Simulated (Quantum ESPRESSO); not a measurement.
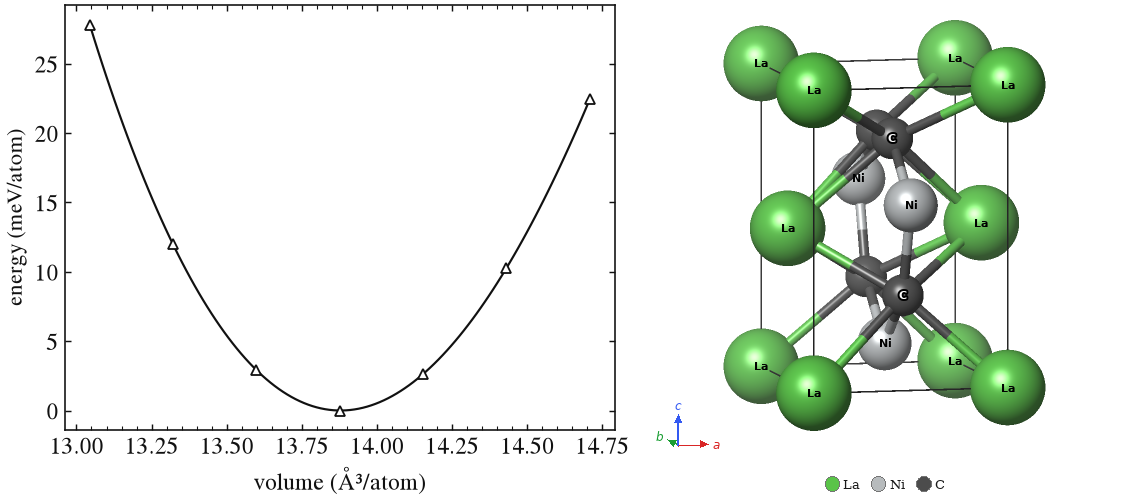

Plotted: energy against volume for LaNiC₂, space group Amm2 (No. 38). The conventional cell is drawn beside the plot.

Starting cell:
```xyz
4
Lattice="3.9968 0.0000 0.0000 0.0000 2.2694 3.0597 0.0000 -2.2694 3.0597" Properties=species:S:1:pos:R:3 pbc="T T T"
La    0.0000    0.0000    0.0033
Ni    1.9984    0.0000    3.7425
C     1.9984   -0.6792    1.8447
C     1.9984    0.6792    1.8447
```

How it was computed, with Quantum ESPRESSO 7.5: plane-wave DFT, collinear spins; energies at scaled volumes of the given cell, shape and fractions fixed, counted from the fit's minimum, third-order Birch-Murnaghan fit. Level: r2SCAN, collinear spin.

- k mesh: 3×3×3
- occupations: Fermi–Dirac
- smearing width: 0.05 eV
- potentials: SG15 PBE 1.2
- wave cutoff: 1197 eV
- density cutoff: 4789 eV

This calculation gives: equilibrium volume 13.88 Å³/atom and bulk modulus 160 GPa.

Now La is replaced by Y on all its sites, which gives YNiC₂ in the same structure. Predict the effect.

The equilibrium volume falls from 13.88 to 12.13 Å³/atom (−13 %) and the bulk modulus rises from 160 to 190 GPa (+19 %).

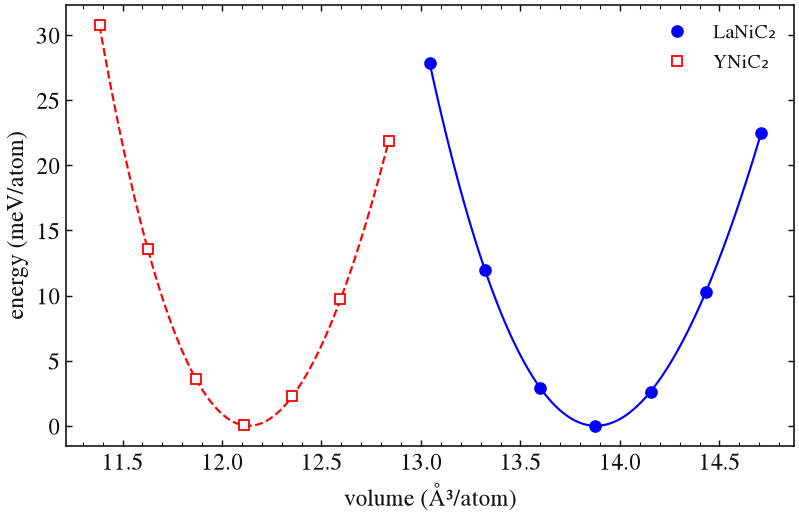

The two results together.

For both, limits of the calculation: coarse k mesh; potentials made for another functional; the atomic fractions, and in a volume scan the shape, are frozen while scaling, which makes layered, chain and framework solids too stiff.

V0 and the bulk modulus come from third-order Birch–Murnaghan fits.

Cost: of two timed runs behind this (r2SCAN equation of state; inputs of 4 atoms), the shorter took 18 min of wall time and the longer 26 min, on 2 MPI ranks of Arm Neoverse V1. Launch command: `OMP_NUM_THREADS=1 mpirun -n 2 pw.x -nk 2 -in pw.in > pw.out`. The hosts were shared with other jobs.
